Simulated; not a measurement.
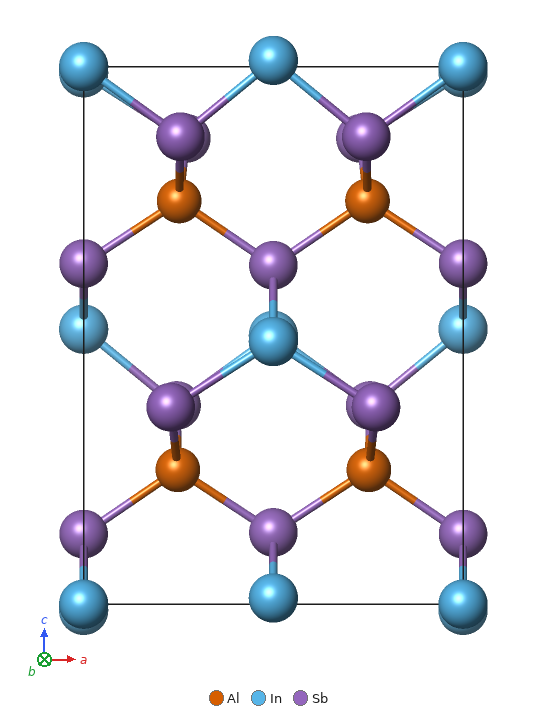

View along the b axis, drawn as a ball-and-stick model. One conventional unit cell is framed, with atoms on its boundary repeated.

Cell dimensions are a = 9.077 Å, b = 9.077 Å, c = 12.861 Å, α = 90.00°, β = 90.00°, γ = 90.00°.

Sticks mark Al–Sb up to 3.38 Å, In–Sb up to 3.64 Å (cut-off distances).

The composition is Al4In3Sb8.

What kind of lattice is this?

Body-centred tetragonal.

How many neighbours does Al have, and of what kind?

Each Al has four Sb in a tetrahedral arrangement at about 2.7 Å.

What does the coordination shell of In look like?

Four Sb in a distorted tetrahedral arrangement at about 2.9 Å.

What extended units do the bonds make?

The bonds build a three-dimensional framework.

Provenance: a structure listed in the Materials Project. Later steps of the study changed the cell or its atoms. It was set up as input for a calculation with the program.

Time and hardware: the PBE path search behind this (15 atoms in its input) was stopped at its time limit after 27 min of wall time on 4 threads of Arm Neoverse V2, with a peak memory of 6.1 GiB. The host was shared, so the time is rough. The program was a development build.
